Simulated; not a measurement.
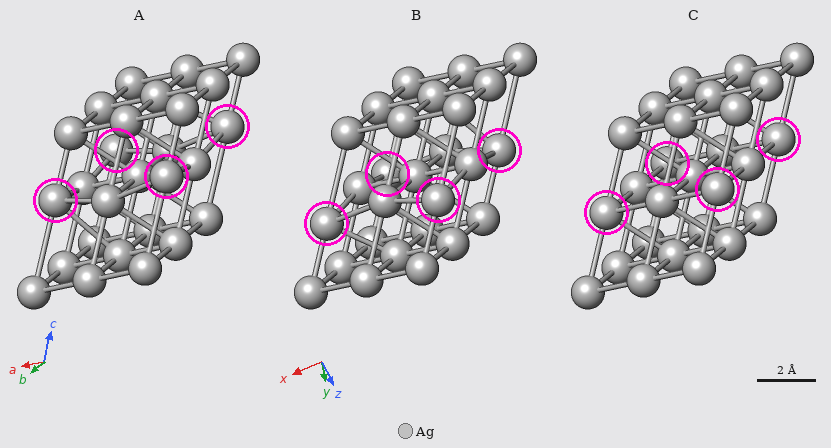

Energy scan for solid Ag (Im-3m), in which an Ag atom (one in each cell of 8 atoms) is moved along Cartesian [1 1 1], all else fixed. A ball-and-stick model of the cell of the calculation, seen from a free direction. The ringed atoms are those of the scanned coordinate.

Level of theory: DFT PBEsol, scalar-relativistic, plane waves, PAW. Settings: plane-wave cutoff 420 eV; k-point mesh 10 × 10 × 10; occupations gaussian; smearing width 0.15 eV; no spin polarisation. Energies (free energies at the smearing named) are counted from the cell as listed in its source, which wasn't relaxed.

### Order these geometries by energy, lowest first.

Lowest first: C (the displacement 0.00 Å, 0 meV/cell), B (the displacement 0.3938 Å, 363 meV/cell), A (the displacement −0.45 Å, 506 meV/cell). Over the whole scan: of the computed points the lowest is at the displacement 0.00 Å, 0 meV/cell. At the ends of the scan the energy is 506 meV/cell (−0.45 Å) and 506 meV/cell (0.45 Å). A fit over the points gives a curvature at zero of about 3.8 eV/Å². The well is symmetric. At the highest point the shortest interatomic distance is 2.42 Å, against 2.87 Å in the reference. The distortion takes the space group from Im-3m to R3m.

Timing: 9 of the runs behind this (PBEsol single point; inputs of 8 atoms) took 14 to 54 s of wall time each (median 37 s), on 2 threads of Arm Neoverse V2 or virtual AMD Turin (Zen 5). Launch command: `dft run input.yaml --threads 2 --pin off --max-ram 5120MiB --backend cpu --events-out ev --progress --plain --runs-dir out`. The hosts were shared with other jobs. The program was a development build.
